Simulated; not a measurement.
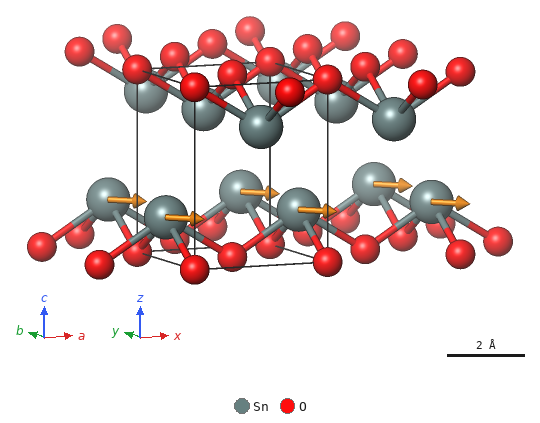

Solid SnO (P4/nmm): Sn1 (one in each cell of 4 atoms) is moved along Cartesian [1 -1 0], all else fixed. The picture shows the reference cell. The orange arrows give the direction of positive displacement. Style: ball-and-stick. Shown: the cell of the calculation, repeated 2 × 2 × 1 with one cell outlined, slightly off an axis.

These are results of DFT PBE+D3(BJ), scalar-relativistic, plane waves, PAW, not measurements. Settings: plane-wave cutoff 420 eV; k-point mesh 12 × 12 × 10; occupations gaussian; smearing width 0.15 eV; no spin polarisation. Energies (free energies at the smearing named) are counted from the cell as listed in its source, which wasn't relaxed.

Input file:
```yaml
crystal:
  lattice:
    - [3.802, 0.0, 0.0]
    - [0.0, 3.802, 0.0]
    - [0.0, 0.0, 4.836]
  atoms:
    - { symbol: Sn, position: [0.0, 0.5, 0.2385] }
    - { symbol: Sn, position: [0.5, 0.0, 0.7615] }
    - { symbol: O, position: [0.0, 0.0, 0.0] }
    - { symbol: O, position: [0.5, 0.5, 0.0] }
basis:
  ecutwfc: 420
kpoints:
  mp_grid: { grid: [12, 12, 10] }
hamiltonian:
  xc: pbe
  dispersion: d3bj
scf:
  occupations: { method: gaussian, width: 0.15 }
output:
  forces: true
  stress: true
  eigenvalues: true
```

Run as
```bash
dft run input.yaml --threads 2 --pin off --max-ram 5120MiB --backend cpu --events-out ev --progress --plain --runs-dir out
```

Q: Give the energy at each point (the displacement: −0.30, −0.24, −0.18, −0.12, −0.06, 0.00, 0.06, 0.09, 0.12, 0.15, 0.18, 0.21, 0.24, 0.27, 0.30 Å).

A:
```tsv
displacement (Å)	energy change (meV/cell)
−0.30	234.5
−0.24	148.3
−0.18	82.6
−0.12	36.5
−0.06	9.1
0.00	0.0
0.06	9.1
0.09	20.5
0.12	36.5
0.15	57.2
0.18	82.6
0.21	113.0
0.24	148.3
0.27	188.8
0.30	234.5
```

Points that are alike by symmetry were computed once.

Of the computed points the lowest is at the displacement 0.00 Å, 0.0 meV/cell. The end points stand at 234.5 meV/cell (−0.30 Å) and 234.5 meV/cell (0.30 Å). A fit over the points gives a curvature at zero of about 5.1 eV/Å². The well is symmetric. At the highest point the shortest interatomic distance is 2.06 Å, against 2.22 Å in the reference. The distortion takes the space group from P4/nmm to Cm.

As a plot (hollow markers are points alike by symmetry):

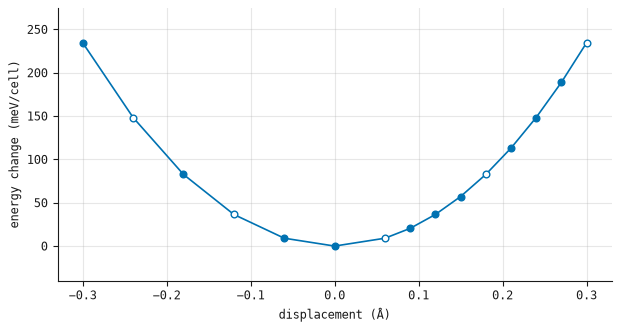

Time and hardware: 10 of the runs behind this (PBE+D3(BJ) single point; inputs of 4 atoms) needed 3.3 to 17 s of wall time each (median 12 s), on 2 threads of AMD EPYC 9R45 (Zen 5). The hosts were shared, so the times are rough. The program was a development build.
